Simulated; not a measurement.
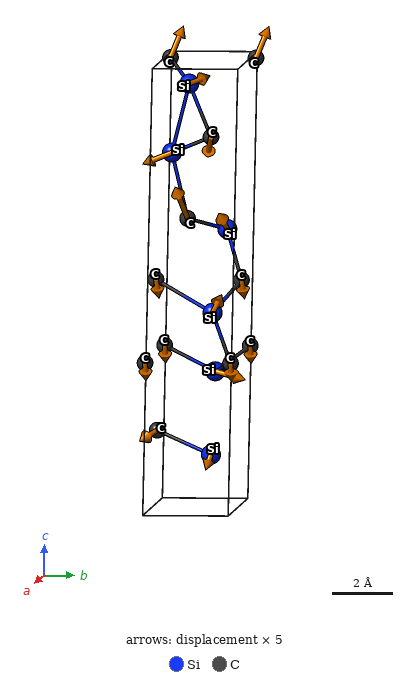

This is a relaxation of crystalline SiC (set up in P1). The starting structure is drawn; orange arrows show the displacements (the part carried along by the change of the cell is left out), 5 times their true length.

A ball-and-stick model of the cell of the calculation, reduced to other axes, seen slightly off an axis. Lengths and directions refer to the drawn axes.

Case: all atoms moved at random, sigma 0.1 Å for each component, cell strained at random, sigma 0.1; relaxed back.

Level of theory: DFT PBE, scalar-relativistic, plane waves, PAW. Settings: plane-wave cutoff 420 eV; k-point mesh 12 × 12 × 2; occupations gaussian; smearing width 0.05 eV; no spin polarisation; cell and atoms relaxed; force threshold 0.01 eV/Å; at most 80 steps.

**Which element moves most?**

Carbon: up to 0.33 Å, against 0.23 Å for silicon.

**What did the optimiser do to the structure, and how much energy did it gain?**

Over 9 accepted moves (11 points after the start) the energy falls by 15.948 eV per cell of the calculation. Largest force component: 8.4 eV/Å at the start, 0.00041 eV/Å at the end. The pressure goes from 48.49 to 0.01 GPa. The SCF was repeated twice at an unchanged geometry on a basis and grid sized afresh for the cell, which shifted the energy by 0.293 eV per cell of the calculation at most. The atom that moves furthest relative to the cell is a C atom (0.33 Å along [3 −2 1]). Largest moves by element: C 0.33 Å, Si 0.23 Å. The drawn cell changes as follows: a 2.778 → 3.095 Å (+11.4 %), b 2.927 → 3.095 Å (+5.7 %), c 15.168 → 16.104 Å (+6.2 %), α 90.6° → 73.3°, β 95.1° → 90.0°, γ 114.2° → 120.0°; the volume changes by +12.6 %. Among the contacts that change: Si–Si 3.956 → 3.100 Å, Si–Si 3.755 → 3.099 Å, Si–Si 3.731 → 3.099 Å, Si–Si 2.476 → 3.096 Å. Among the angles between lasting bonds that change: C–Si–C 77.9° → 109.4°, C–Si–C 140.3° → 109.4°, C–Si–C 136.9° → 109.4°. The space group (tolerance 0.01 Å) goes from P1 (No. 1) to P6_3mc (No. 186).

Timing: the PBE cell relaxation behind this (12 atoms in its input) needed 3.2 min of wall time on 2 threads of Intel Xeon 6975P-C (Granite Rapids), with a peak memory of 0.81 GiB. Command: `dft run input.yaml --threads 2 --pin off --max-ram 5120MiB --backend cpu --events-out ev --progress --plain --runs-dir out`. The host was shared, so the time is rough. The program was a development build.
